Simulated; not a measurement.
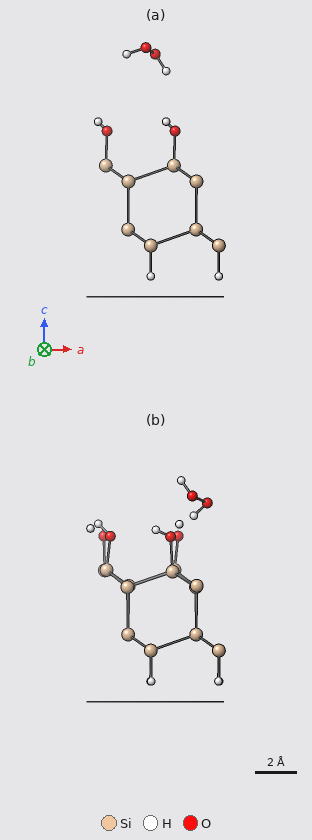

The structure of a slab of composition Si$_{8}$H$_{5}$O$_{3}$ (cut from the Fd-3m phase) before (top) and after (bottom) a constrained relaxation, at one scale.

Style: ball-and-stick. Shown: the cell of the calculation, outlined in the plane, without the vacuum (origin shifted), along the b axis.

Case: 1 H2O2 a cell, tilted, over a top H site. The slab is the (1 1 1) face of Si with H2O2 on it. 8 atoms are held fixed.

All numbers below come from an electronic-structure code, DFT PBE+D3(BJ), scalar-relativistic, plane waves, PAW.

Input
```yaml
crystal:
  lattice:
    - [7.6671877233, 0.0, 0.0]
    - [-3.8335938617, 6.639979344, 0.0]
    - [0.0, 0.0, 26.8000384587]
  atoms:
    - { symbol: Si, position: [0.6666666667, 0.3333333333, 0.3522383005] }
    - { symbol: Si, position: [0.6666666667, 0.8333333333, 0.3522383005] }
    - { symbol: Si, position: [0.1666666667, 0.3333333333, 0.3522383005] }
    - { symbol: Si, position: [0.1666666667, 0.8333333333, 0.3522383005] }
    - { symbol: Si, position: [0.5, 0.5, 0.3814371045] }
    - { symbol: Si, position: [0.5, 0.0, 0.3814371045] }
    - { symbol: Si, position: [0.0, 0.5, 0.3814371045] }
    - { symbol: Si, position: [0.0, 0.0, 0.3814371045] }
    - { symbol: Si, position: [0.002280381, 0.4966562205, 0.468893172] }
    - { symbol: Si, position: [0.002280381, -0.0033437795, 0.468893172] }
    - { symbol: Si, position: [0.502280381, 0.4966562205, 0.468893172] }
    - { symbol: Si, position: [0.502280381, -0.0033437795, 0.468893172] }
    - { symbol: Si, position: [0.8360589921, 0.6627935596, 0.4979403518] }
    - { symbol: Si, position: [0.8360589921, 0.1627935596, 0.4979403518] }
    - { symbol: Si, position: [0.3360589921, 0.6627935596, 0.4979403518] }
    - { symbol: Si, position: [0.3360589921, 0.1627935596, 0.4979403518] }
    - { symbol: H, position: [0.6667222137, 0.3329905314, 0.2961770343] }
    - { symbol: H, position: [0.6667222137, 0.8329905314, 0.2961770343] }
    - { symbol: H, position: [0.1667222137, 0.3329905314, 0.2961770343] }
    - { symbol: H, position: [0.1667222137, 0.8329905314, 0.2961770343] }
    - { symbol: O, position: [0.8450752003, 0.6535979069, 0.5607598213] }
    - { symbol: O, position: [0.8450752003, 0.1535979069, 0.5607598213] }
    - { symbol: O, position: [0.3450752003, 0.6535979069, 0.5607598213] }
    - { symbol: O, position: [0.3450752003, 0.1535979069, 0.5607598213] }
    - { symbol: H, position: [0.7790902601, 0.7167563526, 0.577858122] }
    - { symbol: H, position: [0.7790902601, 0.2167563526, 0.577858122] }
    - { symbol: H, position: [0.2790902601, 0.7167563526, 0.577858122] }
    - { symbol: H, position: [0.2790902601, 0.2167563526, 0.577858122] }
    - { symbol: O, position: [0.6305971668, 0.5053784593, 0.712678824] }
    - { symbol: O, position: [0.6993288708, 0.6954640947, 0.7008392888] }
    - { symbol: H, position: [0.4890699368, 0.4340933107, 0.7008952589] }
    - { symbol: H, position: [0.7790902601, 0.7167563526, 0.6700221688] }
basis:
  ecutwfc: 420
kpoints:
  mp_grid: { grid: [3, 3, 1] }
hamiltonian:
  xc: pbe
  dispersion: d3bj
scf:
  occupations: { method: gaussian, width: 0.05 }
output:
  forces: true
  eigenvalues: true
  write_density: true
  write_potential: true
  elf: true
  volumetric_format: npy
relax:
  adjacent_minimum: "off"
  f_tol: 0.04
  max_steps: 100
  constraints: [{ sites: [0, 1, 2, 3, 4, 5, 6, 7] }]
efield:
  axis: 3
  dipole_correction: true
  ramp_width: 0.04
```

Launched with:
```bash
dft run input.yaml --threads 4 --pin off --max-ram 10240MiB --backend cpu --events-out ev --progress --plain --runs-dir out
```

> Summarise the run.

The atom that moves furthest is O30 (3.72 Å at 55° to the normal (−c side)). Largest moves by element: O 3.72 Å, H 3.19 Å, Si 0.09 Å. The cell stays as it was. Near-neighbour distances that change, for instance: O29–O30 1.317 → 1.460 Å, Si7–Si9 2.344 → 2.380 Å, Si6–Si12 2.344 → 2.375 Å, Si8–Si10 2.344 → 2.314 Å. Among the angles between lasting bonds that change: Si11–Si13–O21 111.4° → 105.7°, Si14–O22–H26 114.0° → 119.3°, Si9–Si13–O21 105.3° → 110.1°. Over 32 accepted moves (33 points after the start) the energy falls by 1.073 eV per cell of the calculation. The largest force component left free by the constraints goes from 5.2 to 0.026 eV/Å. The line search rejected the trial step at point 11 of the run, counted from 0. The run took 5.9 min on 4 threads of AMD EPYC 9R45 96-Core Processor (Zen 5), on a shared host, peak memory 2.7 GiB.

Limits of the set-up: the periodic images lie only 7.7 Å apart, so the values are limited by the cell's size.
